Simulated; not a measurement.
## GeS₂: band-structure calculation (part 1 of 2)

System: GeS₂ (6 atoms in the cell).
Method: DFT, PBE, plane waves, PAW, no spin polarisation.

The structure derives from a Materials Project entry. The geometry comes from this level: r2scan-rvv10 (a point of a series of strains). It belongs to a series of runs on one base structure; here: hydrostatic strain -6.0%. Figures and captions count atoms from 1; the log counts them from 0 in places.

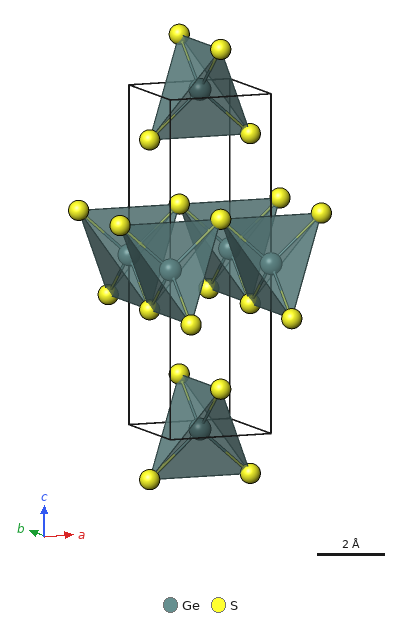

The structure (polyhedral view of the cell of the calculation, seen slightly off an axis; polyhedra are completed across the faces of the cell). An atom can appear more than once, as a periodic image.

**Input**
```yaml
crystal:
  lattice:
    - [3.2696448243, 0.0, 0.0]
    - [0.0, 3.2696448243, 0.0]
    - [0.0, 0.0, 10.3267336402]
  atoms:
    - { symbol: Ge, position: [0.0, 0.0, 0.5] }
    - { symbol: Ge, position: [0.5, 0.5, 0.0] }
    - { symbol: S, position: [0.0, 0.5, 0.8603398546] }
    - { symbol: S, position: [0.0, 0.5, 0.3603398546] }
    - { symbol: S, position: [0.5, 0.0, 0.6396601454] }
    - { symbol: S, position: [0.5, 0.0, 0.1396601454] }
kpoints:
  mp_grid: { grid: [8, 8, 2] }
  band_path:
    path:
      - [0.0, 0.0, 0.0]
      - [0.0, 0.5, 0.0]
      - [0.5, 0.5, 0.0]
      - [0.0, 0.0, 0.5]
      - [0.0, 0.5, 0.5]
      - [0.5, 0.5, 0.5]
      - [0.0, 0.369792, 0.0]
      - [0.411458, 0.411458, 0.0]
    npoints: 1
hamiltonian:
  xc: pbe
scf:
  occupations: { method: fermi_dirac, width: 0.02 }
  n_extra_bands: 5
output:
  forces: true
  stress: true
  eigenvalues: true
  write_density: true
  write_potential: true
  elf: true
  volumetric_format: npy
```

Run on 4 threads of Intel Xeon (Emerald Rapids), 192 GiB of memory available, shared host.

Command:
```bash
dft run input.yaml --threads 4 --pin off --max-ram 4608MiB --backend cpu --events-out ev --progress --plain --runs-dir out
```

**Log**
```
scf.n_extra_bands = 5 over 26 filled bands (N_el = 52.0): the run solves 31 bands
Engine: dft, x86_64-unknown-linux-gnu
Pseudopotentials: kind: paw
Pseudopotential: Ge, paw, valence charge 14, recommended cutoff 420 eV (normal), Ge.paw
Pseudopotential: S, paw, valence charge 6, recommended cutoff 420 eV (normal), S.paw
Functional definition: PBE
  parameter kappa = 0.804
  parameter beta = 0.06672455060314922
  exchange = pbe_x(kappa = kappa, mu = beta*pi^2/3)
  correlation = pbe_c(beta = beta)
Crystal: 6 atoms, lattice volume = 110.399 Å³
Basis set: ecut = 420 eV, 2155 PW (Γ), exchange–correlation on 48×48×144 points (8 copies of the dense FFT grid, shifted against one another)
Bands: 31, of which v1, the nominal top of the filled ones, is band 26 counted from 1 (25 counted from 0)
Symmetry: 16 space group operations
Space group: P42/nmc (ITA 137), of the structure as read, at distance tolerance 4.8e-5 Å
k-points: 30 of 128
Non-local potential: Ge, projectors of the file, l = 0: 2, l = 1: 2, l = 2: 3, l = 3: 1
Non-local potential: S, projectors of the file, l = 0: 2, l = 1: 2, l = 2: 2
PAW form: soft (Blöchl's): semilocal exchange-correlation on the pseudo side does not see the compensation charge
PAW one-centre angular grid: Ge, 590 points (default); XC on 64 Gauss nodes
PAW one-centre angular grid: S, 110 points (default); XC on 64 Gauss nodes
Initial density: superposition of atomic densities (neutral atoms: chi_scale 0, normalization atom), corrected by the library's trained network
Initial wavefunctions: pseudopotential atomic-orbital guess
Functional: x = pbe(κ = 0.804, μ = 0.2195149727645171), c = pbe(β = 0.06672455060314922)
SCF iter   1: F=—  HF=-12198.774930 eV  |F-HF|=—  |Δ(HF+E_count)|=         —  Δρ=1.25e-3  dr2=1.59e-3  ethr=1.77e-3  ⟨swp⟩=6.4  Hψ=4175  notcnv=0
preconditioner: auto → Resta (q_TF=auto, 2.407 Å⁻¹)  ε∞=3.2  [insulator: Δε(μ)=1.345 eV  Ē_g=17.107 eV  σ=0.020 eV  W_gap=1.00  n_scr=26 (ndim 8)  ℏωp=25.5 eV  f_vac=0.000  D(μ)=0.00/eV (n_scr^D=0)  ε∞_Penn≈3.2]
SCF iter   2: F=—  HF=-12198.770432 eV  |F-HF|=—  |Δ(HF+E_count)|=   4.50e-3  Δρ=7.08e-4  dr2=3.42e-4  ethr=3.06e-6  ⟨swp⟩=2.1  Hψ=1969  notcnv=0  defer=5
SCF iter   3: F=—  HF=-12198.770998 eV  |F-HF|=—  |Δ(HF+E_count)|=   5.66e-4  Δρ=1.87e-4  dr2=3.73e-5  ethr=6.58e-7  ⟨swp⟩=2.0  Hψ=1642  notcnv=0  defer=6
SCF iter   4: F=—  HF=-12198.771450 eV  |F-HF|=—  |Δ(HF+E_count)|=   4.52e-4  Δρ=5.37e-5  dr2=4.39e-6  ethr=7.17e-8  ⟨swp⟩=2.0  Hψ=1680  notcnv=0  defer=6
SCF iter   5: F=—  HF=-12198.771452 eV  |F-HF|=—  |Δ(HF+E_count)|=   1.58e-6  Δρ=3.32e-5  dr2=9.16e-7  ethr=8.44e-9  ⟨swp⟩=2.0  Hψ=1680  notcnv=0  defer=6
SCF iter   6: F=-12198.771453 eV  HF=-12198.771453 eV  |F-HF|=5.27e-9  |Δ(HF+E_count)|=   1.21e-6  Δρ=6.48e-6  dr2=2.98e-8  ethr=1.92e-10  ⟨swp⟩=9.3  Hψ=6800  notcnv=0
SCF 1 converged in 6 iterations: F = -12198.771453 eV  dr2 = 2.98e-8
  greatest PAW one-centre occupation: 0.998 electrons in one spin orbital (limit 2), on the Ge atom at site 1 (counted from 0), in its partial waves of l = 2
```

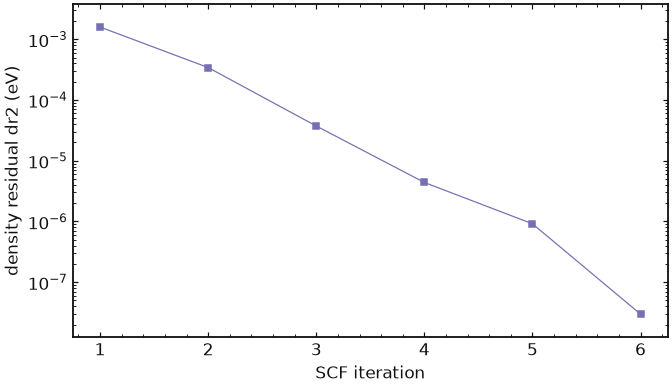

Convergence of the self-consistent field: density residual dr2 against the SCF iteration. The residual falls at every step.

```
NSCF: frozen V_eff on 8 k-points
SCF converged after 6 iterations
Free energy (F): -12198.771453 eV
Harris-Foulkes:  -12198.771453 eV  (|F-HF|=5.27e-9)
Internal energy: -12198.771453 eV  (E = F + TS)
E sigma→0 (E₀):  -12198.771453 eV
Fermi energy:    9.038542 eV
--- Per-component energies (eV) ---
  E_band       = -283.414140
  E_kinetic    = 660.376638
  E_local      = -5889.663809  (includes V_loc(G=0)·N_el)
  E_nonlocal   = 959.287935
  E_hartree    = 2562.108071
  E_xc         = -542.964907
  E_vxc        = -483.686347  (∫ρ·V_xc dr)
  E_paw        = -6446.219460  (= ΣΔE_a)
  E_vpaw       = -653.948956  (= ΣTr[D̂ρ^β])
  E_aug_tail   = 0.000687  (compensation charges beyond the density's cutoff)
  E_ewald      = -3501.696608
  E_smearing   = -0.000000  (= −TS)
  E_closure    = -0.000000  (closes the sum)
  Σ components = -12198.771453   (vs F -12198.771453, Δ=0.00e0)
--- Forces (eV/Å), atoms counted from 1 ---
  atom   1  Ge     0.00000000     0.00000000    -0.00000000
  atom   2  Ge     0.00000000     0.00000000    -0.00000000
  atom   3  S      0.00000000     0.00000000    -0.41180238
  atom   4  S     -0.00000000     0.00000000    -0.41180238
  atom   5  S      0.00000000     0.00000000     0.41180238
  atom   6  S     -0.00000000     0.00000000     0.41180238
  max |Σ_I F_I| component: 1.11e-16 eV/Å
--- Stress (GPa, compression-positive) ---
       17.515738       0.000000       0.000000
        0.000000      17.515738       0.000000
        0.000000       0.000000      11.824650
  P = ⅓ Tr σ = 15.6187 GPa (156.187 kbar)
--- Band table (eV; the first three rows and the last of 30) ---
  k-point 0: bands = ["-17.0934", "-17.0933", "-17.0423", "-17.0423", "-17.0422", "-17.0422", "-17.0149", "-17.0145", "-16.9774", "-16.9774", "-7.8226", "-7.3909", "-5.8657", "-4.8720", "0.3354", "2.6292", "4.1861", "4.9285", "4.9285", "5.3463", "5.3463", "7.1009", "7.2378", "7.2378", "8.1646", "8.1646", "10.0103", "10.1691", "10.7788", "11.0821", "13.6031"]
  k-point 1: bands = ["-17.0934", "-17.0934", "-17.0423", "-17.0423", "-17.0423", "-17.0423", "-17.0147", "-17.0147", "-16.9774", "-16.9774", "-7.6434", "-7.6434", "-5.3586", "-5.3586", "1.2320", "1.2320", "4.9794", "4.9794", "5.2620", "5.2620", "5.7929", "5.7929", "7.4294", "7.4294", "7.9744", "7.9744", "10.3665", "10.3665", "10.7902", "10.7902", "14.0277"]
  k-point 2: bands = ["-17.0883", "-17.0882", "-17.0465", "-17.0464", "-17.0420", "-17.0420", "-17.0129", "-17.0125", "-16.9793", "-16.9793", "-7.6601", "-7.2369", "-5.7507", "-4.8098", "0.4361", "2.2513", "3.7223", "4.2429", "4.7952", "5.0299", "5.4294", "6.5678", "6.9807", "7.3356", "7.3825", "8.2092", "10.4534", "10.6456", "11.6670", "11.7966", "13.4713"]
  k-point 29: bands = ["-17.0759", "-17.0759", "-17.0759", "-17.0759", "-17.0074", "-17.0074", "-17.0000", "-17.0000", "-16.9915", "-16.9915", "-4.2189", "-4.2189", "-4.2189", "-4.2189", "-1.5821", "-1.5821", "2.1180", "2.1180", "4.2765", "4.2765", "4.2765", "4.2765", "4.5722", "4.5722", "5.4294", "5.4294", "10.0395", "10.0395", "10.8472", "10.8472", "10.8472"]
```

**File bands.tsv**
```
# k_distance	band_0	band_1	band_2	band_3	band_4	band_5	band_6	band_7	band_8	band_9	band_10	band_11	band_12	band_13	band_14	band_15	band_16	band_17	band_18	band_19	band_20	band_21	band_22	band_23	band_24	band_25	band_26	band_27	band_28	band_29	band_30
# fermi_ev = 9.038542
# lock_threshold_ev = 1e-6
# [0, 0, 0] at k_distance = 0.000000
# [0, 0.5, 0] at k_distance = 0.960836
# [0.5, 0.5, 0] at k_distance = 1.921672
# [0, 0, 0.5] at k_distance = 3.314138
# [0, 0.5, 0.5] at k_distance = 4.274974
# [0.5, 0.5, 0.5] at k_distance = 5.235810
# [0, 0.369792, 0] at k_distance = 6.274253
# [0.411458, 0.411458, 0] at k_distance = 7.068984
# levels_relative_to = fermi_ev
# free_energy_ev = -12198.771453
# largest_residual_norms_ev = 8.572e-4 8.594e-4 8.630e-4 9.142e-4 8.965e-4 9.039e-4 9.010e-4 9.674e-4 6.740e-4 7.650e-4 8.488e-4 1.084e-3 8.697e-4 8.599e-4 1.518e-3 1.693e-3 1.407e-3 1.632e-3 1.424e-3 1.870e-3 1.651e-3 1.869e-3 1.758e-3 2.034e-3 1.425e-3 1.903e-3 7.343e-4 8.498e-4 6.246e-4 1.309e-3 1.380e-3
0.000000	-26.131956	-26.131838	-26.080859	-26.080859	-26.080769	-26.080769	-26.053429	-26.052995	-26.015898	-26.015896	-16.861169	-16.429414	-14.904199	-13.910516	-8.703169	-6.409335	-4.852475	-4.110072	-4.110072	-3.692254	-3.692254	-1.937604	-1.800779	-1.800779	-0.873963	-0.873963	0.971725	1.130564	1.740270	2.043601	4.564580
0.960836	-26.117742	-26.117742	-26.094007	-26.094007	-26.078875	-26.078875	-26.034305	-26.034305	-26.029240	-26.029240	-15.106872	-15.106872	-13.905024	-13.905024	-9.806161	-9.806161	-6.335102	-6.335102	-5.329471	-5.329471	-3.194995	-3.194995	-2.758388	-2.758388	-0.782244	-0.782244	1.151315	1.151315	3.549979	3.549979	4.414154
1.921672	-26.114590	-26.114590	-26.114283	-26.114283	-26.045972	-26.045972	-26.038526	-26.038526	-26.030053	-26.030053	-13.276429	-13.276429	-13.238143	-13.238143	-10.620888	-10.620888	-6.907630	-6.907630	-5.010831	-5.010831	-4.620620	-4.620620	-4.472246	-4.472246	-3.386523	-3.386523	0.670553	0.670553	0.887690	0.887690	3.051891
3.314138	-26.131898	-26.131898	-26.080829	-26.080829	-26.080800	-26.080800	-26.053214	-26.053214	-26.015899	-26.015899	-16.681916	-16.681916	-14.397168	-14.397168	-7.806504	-7.806504	-4.059135	-4.059135	-3.776527	-3.776527	-3.245625	-3.245625	-1.609131	-1.609131	-1.064127	-1.064127	1.328001	1.328001	1.751632	1.751632	4.989152
4.274974	-26.117740	-26.117740	-26.094007	-26.094007	-26.078878	-26.078878	-26.034302	-26.034302	-26.029239	-26.029239	-15.105777	-15.105777	-13.908439	-13.908439	-9.772228	-9.772228	-6.723867	-6.723867	-4.368306	-4.368306	-3.577282	-3.577282	-3.194933	-3.194933	-0.782790	-0.782790	1.703972	1.703972	3.346079	3.346080	4.367327
5.235810	-26.114439	-26.114439	-26.114439	-26.114439	-26.045974	-26.045974	-26.038529	-26.038529	-26.030055	-26.030055	-13.257419	-13.257419	-13.257419	-13.257419	-10.620682	-10.620682	-6.920585	-6.920585	-4.762081	-4.762081	-4.762081	-4.762081	-4.466350	-4.466350	-3.609113	-3.609113	1.000976	1.000976	1.808675	1.808675	1.808675
6.274253	-26.115237	-26.115101	-26.095808	-26.095740	-26.079199	-26.079170	-26.038369	-26.038182	-26.027130	-26.027127	-15.616193	-15.328183	-14.146305	-13.721275	-9.267583	-9.251516	-6.640981	-6.154450	-5.326203	-4.211377	-3.424814	-3.216047	-2.944987	-2.789926	-1.094095	-0.672730	1.483530	1.520458	3.216397	3.225329	4.542133
7.068984	-26.113215	-26.112923	-26.112098	-26.111816	-26.044873	-26.044873	-26.043483	-26.043479	-26.031716	-26.031677	-13.840412	-13.689480	-13.365682	-13.300183	-10.167680	-10.038727	-6.972246	-6.825554	-5.377271	-4.896779	-4.884256	-4.435152	-4.382537	-3.860522	-3.463381	-2.955502	0.658573	1.069595	1.471347	1.574001	2.635538
```

Timing: the PBE single point behind this (6 atoms in its input) took 1.6 s on 4 threads of Intel Xeon Platinum 8559C (Emerald Rapids). The machine was shared, so the time is rough. The program was a development build.
